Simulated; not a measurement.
# Calculations on ScBi

Part 1: Relaxation

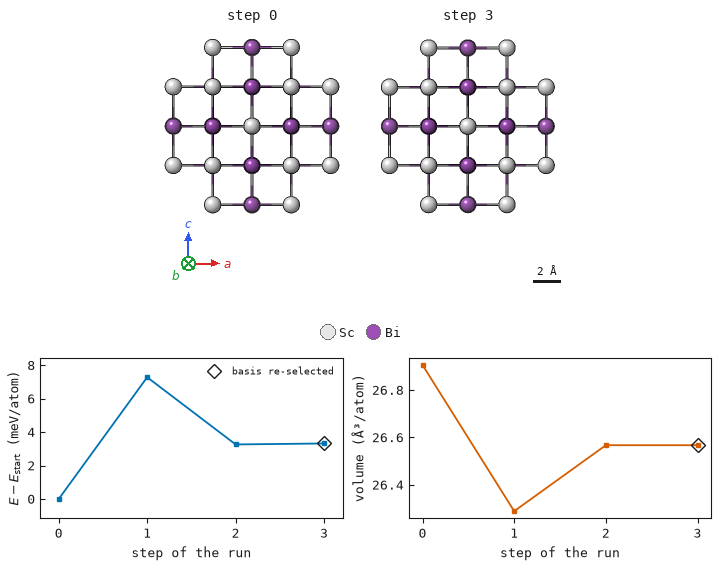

First and last geometry of a relaxation of crystalline ScBi (set up in Fm-3m), with the history of the run. A ball-and-stick model of the conventional cell (4 times the calculation's cell), seen along the b axis. Lengths and directions refer to the drawn axes.

Case: relaxed at 2 GPa.

Method: DFT PBE, scalar-relativistic, plane waves, PAW. Settings: plane-wave cutoff 420 eV; k-point mesh 12 × 12 × 12; occupations gaussian; smearing width 0.1 eV; target pressure 2 GPa; no spin polarisation; cell and atoms relaxed; force threshold 0.008 eV/Å; at most 50 steps.

What do the curves and the structures tell?

It converged. The energy rises by 3.3 meV per atom in 2 accepted moves (3 points after the start). With the target pressure of 2 GPa, the enthalpy E + pV changes by −0.9 meV per atom. All forces vanish by symmetry, so only the cell relaxes. Pressure: 1.17 GPa at the start and 1.99 GPa at the end. The SCF was repeated once at an unchanged geometry on a basis and grid sized afresh for the cell, which shifted the energy by 0.1 meV per atom at most. No atom moves by more than 0.005 Å relative to the cell. The volume changes by −1.3 %, with a = b = c 5.993 → 5.968 Å (−0.4 %). Among the contacts that change: Bi–Sc 2.996 → 2.984 Å. The space group stays Fm-3m (No. 225).

```json
{"step": "0", "E − E(0), meV/atom": "0.00", "pressure, GPa": "1.17", "volume, Å³/atom": "26.906", "note": ""}
{"step": "1", "E − E(0), meV/atom": "7.28", "pressure, GPa": "2.70", "volume, Å³/atom": "26.289", "note": ""}
{"step": "2", "E − E(0), meV/atom": "3.26", "pressure, GPa": "1.99", "volume, Å³/atom": "26.567", "note": ""}
{"step": "3", "E − E(0), meV/atom": "3.32", "pressure, GPa": "1.99", "volume, Å³/atom": "26.567", "note": "same geometry, new basis"}
```

Part 2: Relaxation

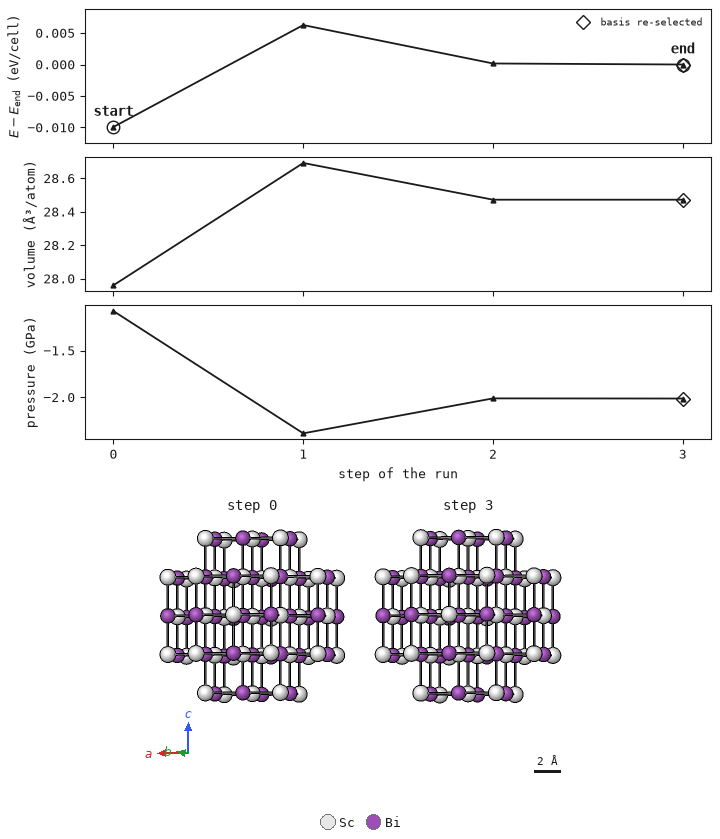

First and last geometry of a relaxation of crystalline ScBi (set up in Fm-3m), with the history of the run. A ball-and-stick model of the conventional cell (4 times the calculation's cell), seen from a free direction. Lengths and directions refer to the drawn axes.

Case: relaxed at -2 GPa.

Method: DFT PBE, scalar-relativistic, plane waves, PAW.

Input file:
```yaml
crystal:
  lattice:
    - [0.0, 3.0351623038, 3.0351623038]
    - [3.0351623038, 0.0, 3.0351623038]
    - [3.0351623038, 3.0351623038, 0.0]
  atoms:
    - { symbol: Sc, position: [0.5, 0.5, 0.5] }
    - { symbol: Bi, position: [0.0, 0.0, 0.0] }
basis:
  ecutwfc: 420
kpoints:
  mp_grid: { grid: [12, 12, 12] }
hamiltonian:
  xc: pbe
scf:
  occupations: { method: gaussian, width: 0.1 }
output:
  forces: true
  stress: true
  eigenvalues: true
relax:
  adjacent_minimum: "off"
  f_tol: 0.008
  max_steps: 50
  cell: { stress_tol: 0.08, p_target: -2.0 }
```

> What do the curves and the structures tell?

It converged. No atom moves by more than 0.005 Å relative to the cell. The volume changes by +1.8 %, with a = b = c 6.070 → 6.107 Å (+0.6 %). Near-neighbour distances that change, for instance: Sc1–Bi2 3.035 → 3.054 Å. The space group stays Fm-3m (No. 225). The energy rises by 9.9 meV per cell of the calculation in 2 accepted moves (3 points after the start). With the target pressure of -2 GPa, the enthalpy E + pV changes by −2.9 meV per cell of the calculation. All forces vanish by symmetry, so only the cell relaxes. Pressure: −1.08 GPa at the start and −2.01 GPa at the end. The SCF was repeated once at an unchanged geometry on a basis and grid sized afresh for the cell, which shifted the energy by 0.2 meV per cell of the calculation at most.

```csv
step,"E − E(0), meV/atom","pressure, GPa","volume, Å³/atom",note
0,0.00,-1.08,27.961,
1,8.09,-2.39,28.692,
2,5.04,-2.01,28.472,
3,4.96,-2.01,28.472,"same geometry, new basis"
```

Part 3: A change

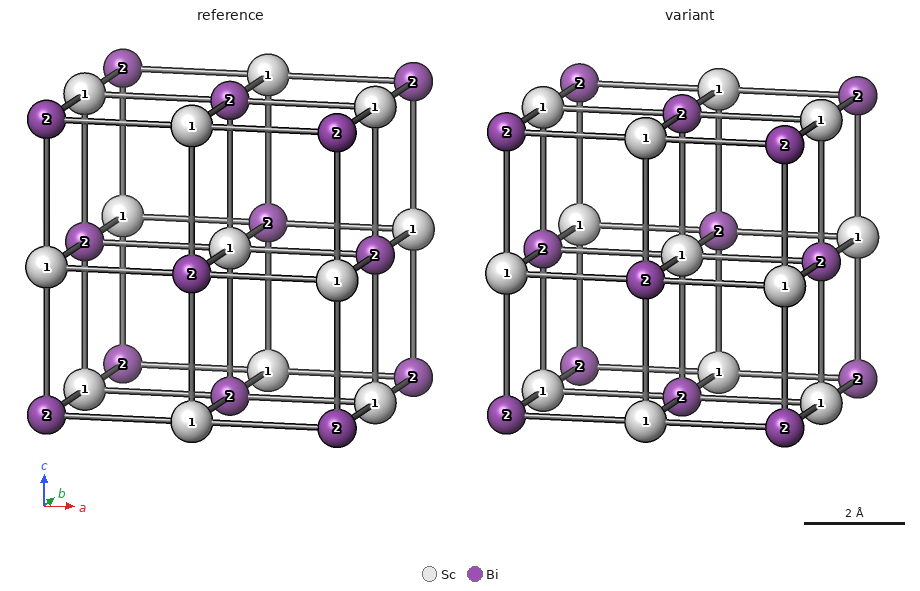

Left: solid ScBi (set up in Fm-3m). Right: the same structure after one change, at the same scale. A ball-and-stick model of the conventional cell (4 times the calculation's cell), seen slightly off an axis. Lengths and directions refer to the drawn axes.

These are results of DFT PBE, scalar-relativistic, plane waves, PAW, not measurements. (plane-wave cutoff 420 eV; k-point mesh 12 × 12 × 12; occupations gaussian; smearing width 0.1 eV; no spin polarisation)

The crystal is put under a hydrostatic pressure of 10 GPa. Cell and atoms are relaxed at that pressure.

### What does the change do?

The volume changes by −12.2 %, with a = b = c 6.032 → 5.775 Å (−4.3 %). The atoms keep their places relative to the cell (all moves are under 0.005 Å). Near-neighbour distances before and after: Bi–Sc 3.016 → 2.887 Å. The space group stays Fm-3m (No. 225). Energy change: +93.6 meV per atom. The pressure goes from 0.0 to 10.0 GPa.

Part 4: Series

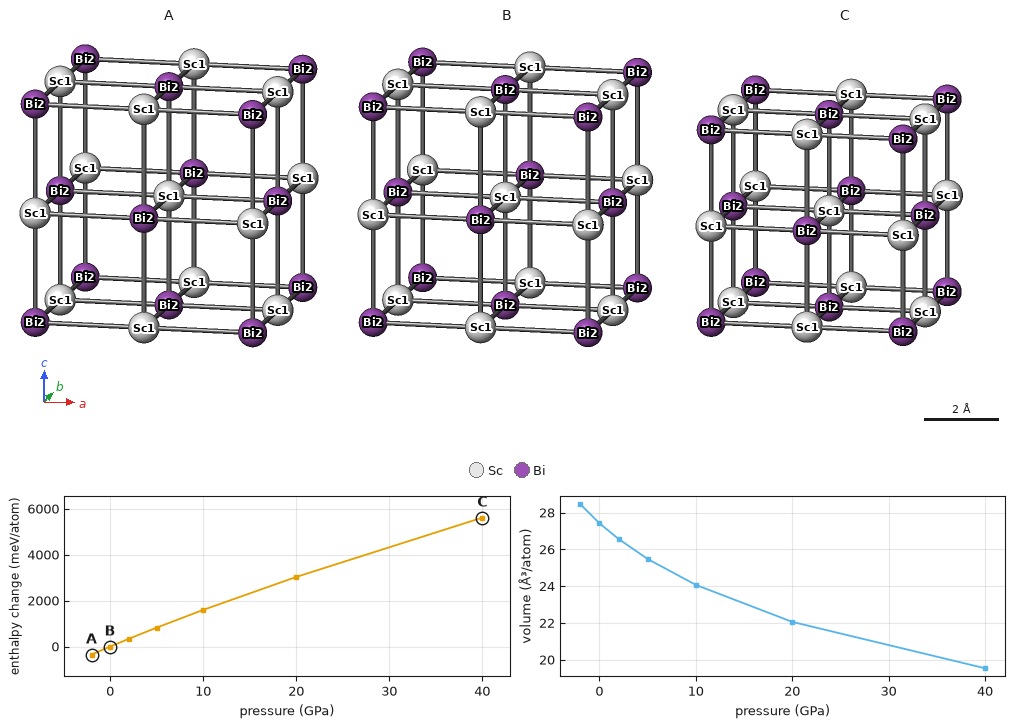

Members of a series of calculations on solid ScBi (set up in Fm-3m), marked on the first curve. Style: ball-and-stick. Shown: the conventional cell (4 times the calculation's cell), slightly off an axis. Lengths and directions refer to the drawn axes.

These are results of an electronic-structure code, DFT PBE, scalar-relativistic, plane waves, PAW, not measurements. Set-up: plane-wave cutoff 420 eV; occupations gaussian; smearing width 0.1 eV; no spin polarisation. The k-mesh is chosen for each cell (12×12×12, 14×14×14).

> Describe the series.

The structure is relaxed at several pressures. A (pressure −2.0 GPa): enthalpy change −349 meV/atom, volume 28.47 Å³ per atom. B (pressure 0.0 GPa): enthalpy change 0.0 meV/atom, volume 27.43 Å³ per atom. C (pressure 40.0 GPa): enthalpy change 5614 meV/atom, volume 19.54 Å³ per atom. The rest compares A with C. The drawn cell changes as follows: a = b = c 6.107 → 5.387 Å (−11.8 %); the volume changes by −31.4 %. Among the bonded contacts that change: Bi–Sc 3.054 → 2.693 Å.

Timing: 7 of the runs behind this (inputs of 2 atoms) needed 9.9 to 24 s of wall time each (median 12 s), on one thread of Arm Neoverse N1 (where recorded). For example: PBE cell relaxation, 24 s. Launch command of the longest: `dft run input.yaml --threads 1 --pin off --max-ram 2560MiB --backend cpu --events-out ev --progress --plain --runs-dir out`. Some hosts were shared with other jobs. The program was a development build.
